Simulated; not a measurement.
Consider this structure.

```
Cd Te
1.0
     4.63267    0.00000    0.00000
    -2.31634    4.01201    0.00000
     0.00000    0.00000    7.59414
Cd Te
2 2
Direct
  0.33333 0.66667 0.00028
  0.66667 0.33333 0.50028
  0.33333 0.66667 0.37472
  0.66667 0.33333 0.87472
```

**What crystal do these data define?**

The solid is CdTe. Its lattice is primitive hexagonal, its space group P6_3mc (No. 186). Its structure type: wurtzite. The cell has 4 atoms, namely 2 Cd, 2 Te. Around each Cd lie four Te in a tetrahedral arrangement at 2.84 Å. The neighbours of Te are four Cd in a tetrahedral arrangement at 2.84 Å. The bonds build a three-dimensional framework.

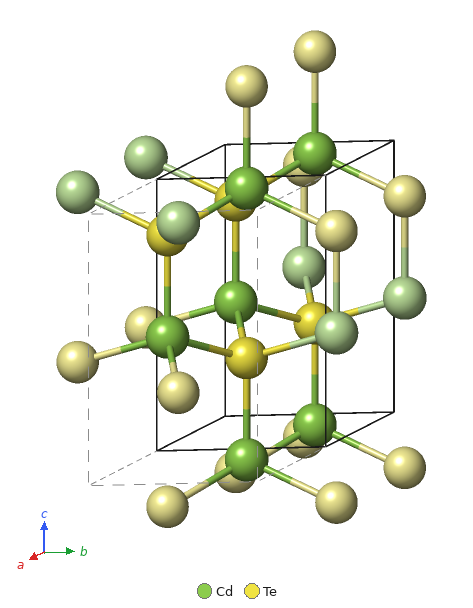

Ball-and-stick drawing of the structure, looking slightly off an axis. The structure is repeated 2×1×1 times; solid lines mark one conventional unit cell. Bonds that leave the box are completed with the atoms at their other ends, in fainter colours.

The model was built from a structure listed in the Materials Project, with elements exchanged, so it need not be a known form of the compound. Earlier steps of the study, as a rule a relaxation of our own, may have changed the cell and positions, so they can lie some per cent off the listed ones. It was run through an electronic-structure code as a DFT input.

The run behind this (4 atoms in its input, 3 SCF iterations) took 54 s (wall time) on one thread of AMD EPYC 7R43 (Zen 3), with a peak memory of 0.75 GiB. Launch command: `dft run input.yaml --threads 1 --pin off --max-ram 2560MiB --backend cpu --events-out ev --progress --plain --runs-dir out`. The host was shared with other jobs. The program was a development build.
